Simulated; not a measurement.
**A point defect in SiO2: densities and their changes**

Supercell: a = 9.51 Å, b = 9.51 Å, c = 9.51 Å, α = 117.52°, β = 117.52°, γ = 94.36°.

The calculation used an electronic-structure code, DFT PBE, scalar-relativistic, plane waves, PAW.

Core electrons are frozen (PAW), so the maps are meaningful between the atoms, not at the nuclei.

Part 1: The defect

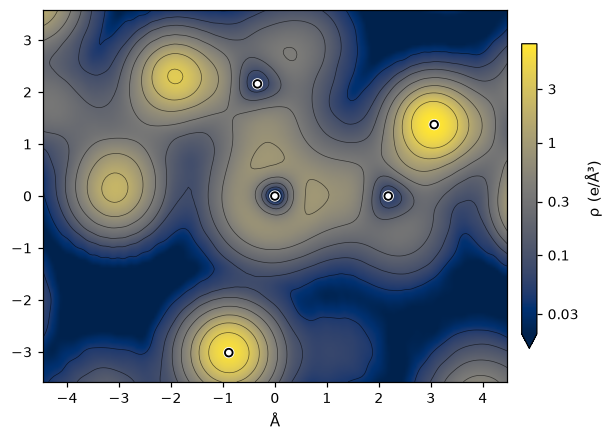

A point defect in SiO2, in a 48-site supercell (relaxed): valence pseudo-density, on a plane through the defect site (centre) and two of its neighbours; periodic copies of the defect may show near the edges. Circles mark nuclei.

Host space group P4_32_12; k mesh 2×2×2, Gaussian smearing of 0.05 eV; spin-polarised. The whole host distorts in the relaxation (its database cell isn't a minimum at this level), so more than the defect changes. The defect started at one place with small seeded moments; other sites and spin states weren't tried.

**Which defect is it: P on an oxygen site, interstitial H or an oxygen vacancy?**

P on an oxygen site: the site holds an atom whose density differs from that of its host twins. Counted by group (filled d shells left out), the cell holds 1 valence electron fewer than the perfect one.

Part 2: Spin

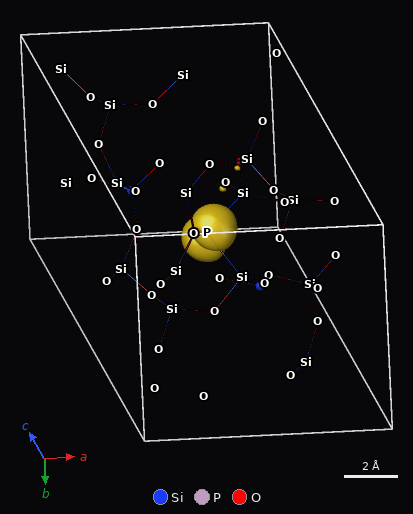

P on an oxygen site in SiO2 (48-site supercell, relaxed). Spin density (up less down): yellow surfaces at +0.06, none at −0.06 e/Å³, in the supercell (defect at the centre) seen at an oblique angle.

**What does the spin density show?**

The supercell carries 1.0 μB. The unpaired spin is localised: over 95 % of it stands above the even share that like atoms far from the site hold, and about 80 % lies on the three atoms within 2.6 Å of the site, out of 48. The largest shares are on the P atom at the site (80 %). Shares are sums over atomic cells sized by the Bader volumes, so neighbours' cells catch the tails of the central atom's orbitals, and their own moments can be near zero or opposite.

Part 3: States near the Fermi level

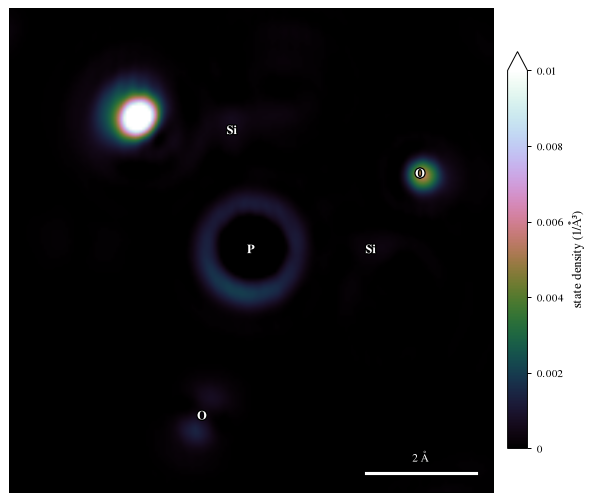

P on an oxygen site in SiO2 (48-site supercell, relaxed). Density of the Kohn–Sham states between −0.76 and −0.67 eV from the Fermi level (set midway between the highest filled and lowest empty level), scaled to one electron: a map on a plane through the defect site (centre) and two of its neighbours; periodic copies of the defect may show near the edges.

**Is this a localised defect state, and where does it sit?**

The state is localised: over 95 % of it stands above the even share that like atoms far from the site hold, and about 75 % lies on the three atoms within 2.6 Å of the site, out of 48. The largest shares are on the P atom at the site (75 %).
- Shares are sums over atomic cells sized by the Bader volumes.
- Projected on a minimal set of atomic orbitals, a measure other than the cells, its character is P 3p (75 %) and O 2p (15 %).
- The window holds 1 spin-orbital, filled, all of one spin.
- The perfect supercell's gap on this k mesh is 5.7 eV (semilocal functionals narrow gaps, and a coarse mesh can miss the band edges).

Part 4: Another window

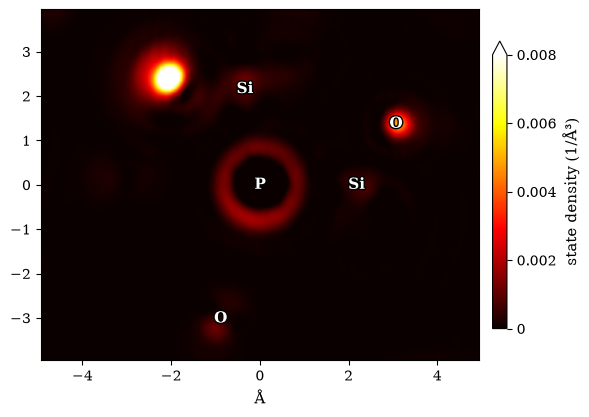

P on an oxygen site in SiO2 (48-site supercell, relaxed). Density of the Kohn–Sham states between +0.67 and +0.76 eV from the Fermi level (set midway between the highest filled and lowest empty level), scaled to one electron: a map on a plane through the defect site (centre) and two of its neighbours; periodic copies of the defect may show near the edges.

**Is this a localised defect state, and where does it sit?**

The state is localised: over 95 % of it stands above the even share that like atoms far from the site hold, and about 75 % lies on the three atoms within 2.6 Å of the site, out of 48. The largest shares are on the P atom at the site (75 %).
- Shares are sums over atomic cells sized by the Bader volumes.
- Projected on a minimal set of atomic orbitals, a measure other than the cells, its character is P 3p (80 %) and O 2p (10 %).
- The window holds 1 spin-orbital, empty, all of one spin.
- The perfect supercell's gap on this k mesh is 5.7 eV (semilocal functionals narrow gaps, and a coarse mesh can miss the band edges).

Part 5: Changing the charge

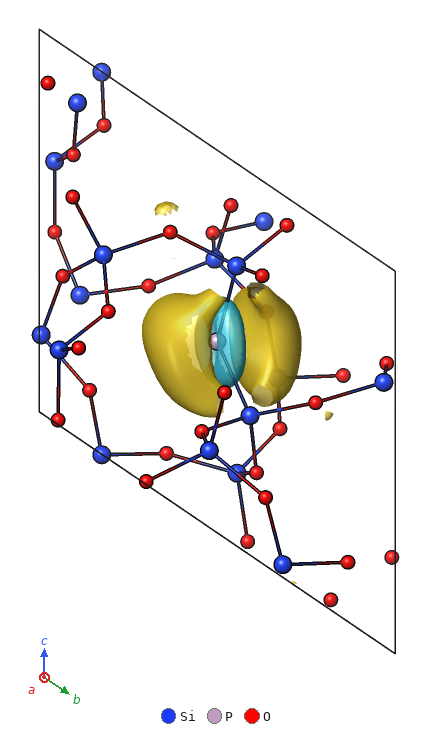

P on an oxygen site in SiO2 (48-site supercell, charge −1 at the neutral defect's positions). Change of density from the neutral defect, for each electron added, positive where density is gained: yellow surfaces at +0.02 and cyan ones at −0.02 1/Å³, in the supercell (defect at the centre) seen along the a axis (the regions close to the nuclei are left out). Cores are masked to 0.8 Å (Si), 0.8 Å (P) and 0.6 Å (O).

Host space group P4_32_12; k mesh 2×2×2, Gaussian smearing of 0.05 eV; spin-polarised; the charge is compensated by a uniform background, with no correction for the cell's size. The whole host distorts in the relaxation (its database cell isn't a minimum at this level), so more than the defect changes. The P atom has relaxed 0.9 Å away from where it was put; distances are from its end position. The defect started at one place with small seeded moments; other sites and spin states weren't tried.

**Where does the charge come from or go?**

The map is the change of the whole density, so it holds the host's screening as well as the carrier: about 60 % of it stands above the even share that like atoms far from the site hold, and about 45 % lies on the three atoms within 2.6 Å of the site, out of 48. The largest shares are on the P atom at the site (45 %).
- Shares are sums over atomic cells sized by the Bader volumes.
- The moment goes from 1.0 to 0.0 μB.
- The moment changes by about one μB, so the electron added is of one spin; this alone doesn't say whether it belongs to the defect or to a host band.

Time and hardware: 5 timed runs behind this (inputs of 48 atoms) took 6.5 s to 3.7 min of wall time each (median 2.8 min), on 4 threads of Arm Neoverse V2. Launch command: `dft run input.yaml --threads 4 --pin off --max-ram 10240MiB --backend cpu --events-out ev --progress --plain --runs-dir out`. The machines were shared, and the program was a development build.
